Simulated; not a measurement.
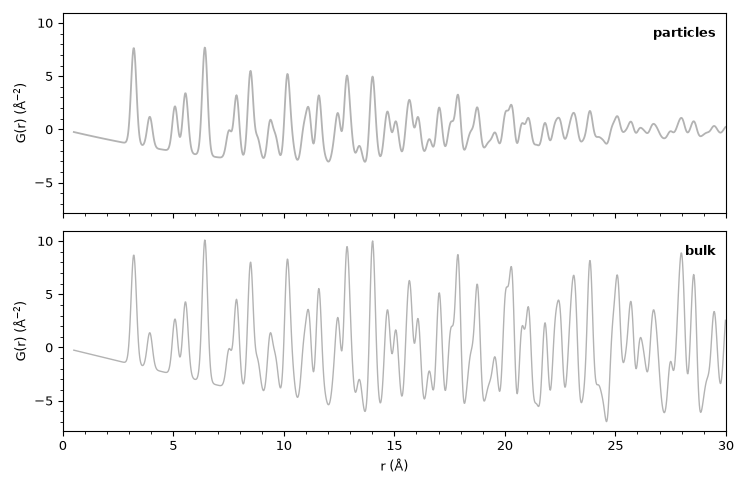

Simulated X-ray pair distribution function, G(r) = R(r)/r − 4πρ₀r, summed over the atomic distances of the structure with each pair weighted by the product of the atomic numbers (X-ray weights at Q = 0); every distance is a Gaussian of σ = 0.12 Å, for spherical particles of Pa with the bulk structure: the bulk G(r) is multiplied by the envelope of a sphere of diameter D, 1 − 3r/2D + r³/2D³, with no surface relaxation. The number density is 0.0402 atoms per Å³. It is based on the end point of a relaxation with DFT, PAW plane waves, pbe.

### How large are the particles?

About 40 Å: the amplitude is half of the bulk value at r ≈ 13.9 Å.

### Roughly how many atoms does one particle hold?

About 1300 (number density 0.0402 Å⁻³ times πD³/6).

Run time: the run behind this took 9.9 s (wall time) on 2 threads of Intel Xeon 6975P-C (Granite Rapids). The host was shared, and the program was a development build.
